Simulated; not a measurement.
**Run report: Si₁₆O (charge −1), geometry relaxation (part 1 of 3)**

System: Si₁₆O (defect cell, 17 atoms in the cell, total charge −1).
Method: DFT PBE, scalar-relativistic, plane waves, PAW, spin-polarised.

The structure derives from a Materials Project entry. It belongs to a series of runs on one base structure; here: O interstitial, charge -1, atoms relaxed at the host's cell.

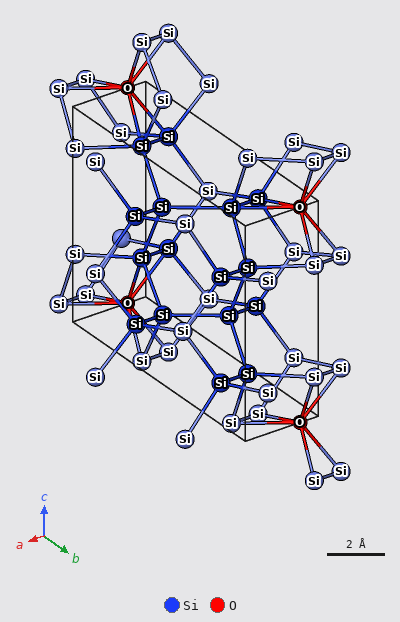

The input geometry (ball-and-stick view of the cell of the calculation, seen slightly off an axis; neighbours outside the cell are drawn fainter).

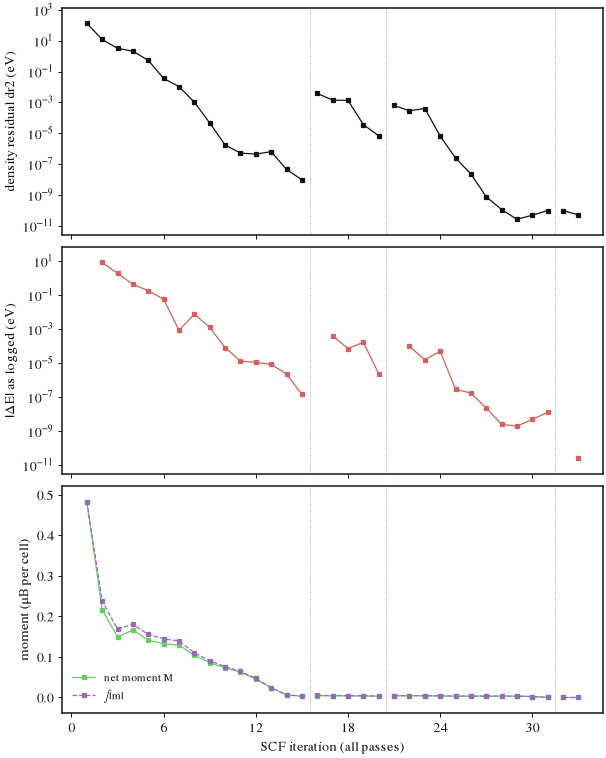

Convergence of the self-consistent field: density residual dr2, size of the energy change and magnetic moment against the SCF iteration. The dotted lines part the SCF passes of the relaxation: geometry steps, rejected trials and re-solves on a re-selected basis. The passes take 15, 5, 11 and 2 iterations. The net moment goes from 0.5 to 0.0 μB per cell, and ∫|m| falls to zero.

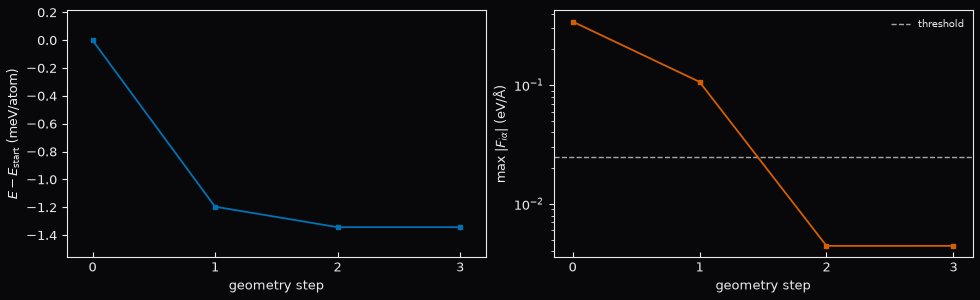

Progress of the relaxation, step by step (the first geometry is step 0 here and step 1 in the log).

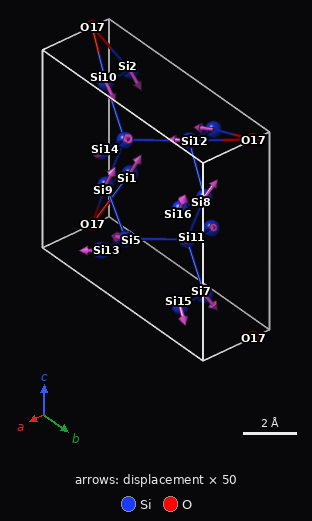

The starting structure with the displacements as pink arrows, magnified 50 times (ball-and-stick view of the cell of the calculation, seen slightly off an axis). The largest moves, 0.018 Å, are those of 12 atoms (Si1, Si2, Si4, Si5 and others). O stays in place. The lattice vectors keep their values. Among the contacts that change: Si6–Si14 2.324 → 2.351 Å, Si1–Si14 2.464 → 2.442 Å, Si3–Si11 2.349 → 2.366 Å, Si10–O17 2.433 → 2.449 Å. After 3 geometry steps the energy has fallen by 1.3 meV per atom. Largest force component: 0.34 eV/Å at the start, 0.0044 eV/Å at the end. (Atoms are counted from 1 in the order of the input.)

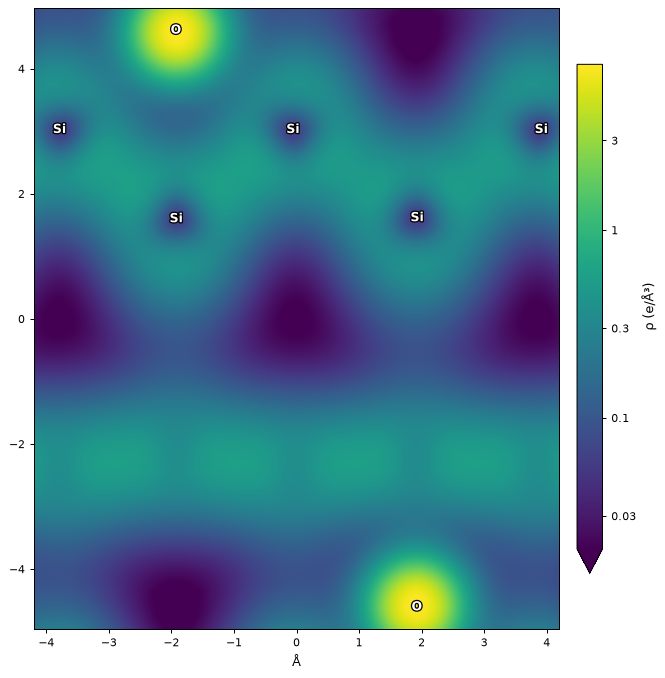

Valence charge density (pseudo) on the (110) plane of the calculation cell. The section cuts through Si and O sites. Si–Si (2.36 Å): ρ is about 0.57 e/Å³ halfway, a local maximum along the line. Si–O (2.45 Å): ρ at the midpoint is about 0.25 e/Å³. Si–Si (2.44 Å): ρ at the midpoint is about 0.5 e/Å³, a local maximum along the line. Away from the nuclei the density in this plane falls to 0.02 e/Å³ at its lowest. The plotted fields are those of the smooth pseudo-waves, so they aren't physical inside the PAW spheres.

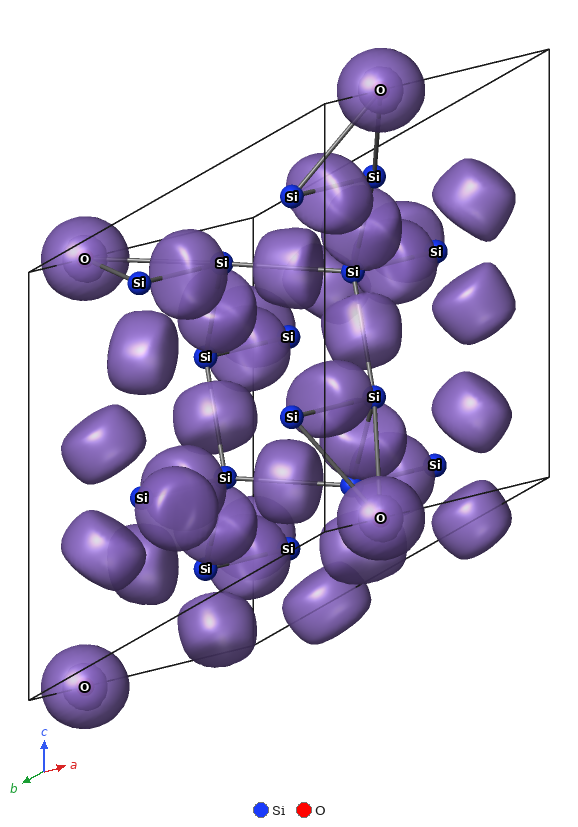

Isosurface of the ELF at 0.75 (purple), seen at an oblique angle. Only the valence region is drawn (cores and ρ < 0.01 e/Å³ removed). Sticks mark near contacts. The outline is the calculation cell.

The input that produced these results follows, with the program's output.

Input file
```yaml
crystal:
  lattice:
    - [0.0, 0.0, 6.3650227274]
    - [7.7025612697, 1.0e-10, 0.0]
    - [-3.8512806349, 6.6706137337, 0.0]
  atoms:
    - { symbol: Si, position: [0.0672189118, 0.1601642957, 0.3203285913], spin: 0.077 }
    - { symbol: Si, position: [0.0672189118, 0.1601642957, 0.8398357043], spin: 0.077 }
    - { symbol: Si, position: [0.0654731855, 0.6666666667, 0.3333333333] }
    - { symbol: Si, position: [0.0672189118, 0.6796714087, 0.8398357043], spin: 0.077 }
    - { symbol: Si, position: [0.5665349927, 0.3390366818, 0.1695183409], spin: 0.077 }
    - { symbol: Si, position: [0.5674268264, 0.3333333333, 0.6666666667] }
    - { symbol: Si, position: [0.5665349927, 0.8304816591, 0.1695183409], spin: 0.077 }
    - { symbol: Si, position: [0.5665349927, 0.8304816591, 0.6609633182], spin: 0.077 }
    - { symbol: Si, position: [0.4327810882, 0.1601642957, 0.3203285913], spin: 0.077 }
    - { symbol: Si, position: [0.4327810882, 0.1601642957, 0.8398357043], spin: 0.077 }
    - { symbol: Si, position: [0.4345268145, 0.6666666667, 0.3333333333] }
    - { symbol: Si, position: [0.4327810882, 0.6796714087, 0.8398357043], spin: 0.077 }
    - { symbol: Si, position: [0.9334650073, 0.3390366818, 0.1695183409], spin: 0.077 }
    - { symbol: Si, position: [0.9325731736, 0.3333333333, 0.6666666667] }
    - { symbol: Si, position: [0.9334650073, 0.8304816591, 0.1695183409], spin: 0.077 }
    - { symbol: Si, position: [0.9334650073, 0.8304816591, 0.6609633182], spin: 0.077 }
    - { symbol: O, position: [0.25, 0.0, 0.0], spin: 0.077 }
  host:
    lattice:
      - [3.8512806348, 0.0, 0.0]
      - [-1.9256403174, 3.3353068669, 0.0]
      - [0.0, 0.0, 6.3650227274]
    atoms:
      - { symbol: Si, position: [0.3333333333, 0.6666666667, 0.0629309403] }
      - { symbol: Si, position: [0.6666666667, 0.3333333333, 0.5629309403] }
      - { symbol: Si, position: [0.3333333333, 0.6666666667, 0.4370690597] }
      - { symbol: Si, position: [0.6666666667, 0.3333333333, 0.9370690597] }
total_charge: -1
basis:
  ecutwfc: 420
  xc_grid: 2
kpoints:
  mp_grid: { grid: [5, 4, 4], shift: [0.0, 0.0, 0.0] }
hamiltonian:
  xc: pbe
scf:
  occupations: { method: gaussian, width: 0.02 }
output:
  forces: true
  stress: false
  eigenvalues: true
  populations: true
  charged_corrections:
    defect_position: [0.25, 0.0, 0.0]
    epsilon: [[12.6179, 0.0, 0.0], [0.0, 12.6179, 0.0], [0.0, 0.0, 13.7065]]
  write_density: true
  write_potential: true
  elf: true
  volumetric_format: npy
magnetization:
  spin_polarized: true
relax:
  adjacent_minimum: "off"
  f_tol: 0.025
  max_steps: 45
```

Command:
```bash
dft run input.yaml --threads 4 --pin off --max-ram 8192MiB --backend cpu --events-out ev --progress --plain --runs-dir out
```

What the program printed
```
Engine: dft, aarch64-unknown-linux-gnu
Pseudopotentials: kind: paw
Pseudopotential: Si, paw, valence charge 4, recommended cutoff 420 eV (normal), Si.paw
Pseudopotential: O, paw, valence charge 6, recommended cutoff 420 eV (normal), O.paw
Functional definition: PBE
  parameter kappa = 0.804
  parameter beta = 0.06672455060314922
  exchange = pbe_x(kappa = kappa, mu = beta*pi^2/3)
  correlation = pbe_c(beta = beta)
Crystal: 17 atoms, lattice volume = 327.040 Å³
Basis set: ecut = 420 eV, 6375 PW (Γ), exchange–correlation on 90×108×108 points (8 copies of the dense FFT grid, shifted against one another)
Bands: 54, of which v1, the nominal top of the filled ones, is band 36 counted from 1 (35 counted from 0)
Symmetry: 12 space group operations
Space group: P-6m2 (ITA 187), of the structure as read, at distance tolerance 6.9e-5 Å
Magnetic group: BNS 187.209 (UNI 1439), of the structure as read, at distance tolerance 6.9e-5 Å
k-points: 12 of 80 (time reversal used)
Non-local potential: Si, projectors of the file, l = 0: 2, l = 1: 2, l = 2: 2
Non-local potential: O, projectors of the file, l = 0: 2, l = 1: 2, l = 2: 1
PAW form: soft (Blöchl's): semilocal exchange-correlation on the pseudo side does not see the compensation charge
PAW one-centre angular grid: Si, 110 points (default); XC on 64 Gauss nodes
PAW one-centre angular grid: O, 110 points (default); XC on 64 Gauss nodes
Initial density: superposition of atomic densities (chi_scale 0.1, normalization cell, long waves kept (reshape's long-wave potential 0.50 eV rms))
Starting moments: Σ|m| = 1.001 μB on 13 of 17 sites
Initial wavefunctions: pseudopotential atomic-orbital guess
Functional: x = pbe(κ = 0.804, μ = 0.2195149727645171), c = pbe(β = 0.06672455060314922)
```

Time and hardware: the PBE relaxation behind this (17 atoms in its input) took 72 s on 4 threads of Arm Neoverse V1, with a peak memory of 0.92 GiB. The machine was shared with other jobs. The program was a development build.
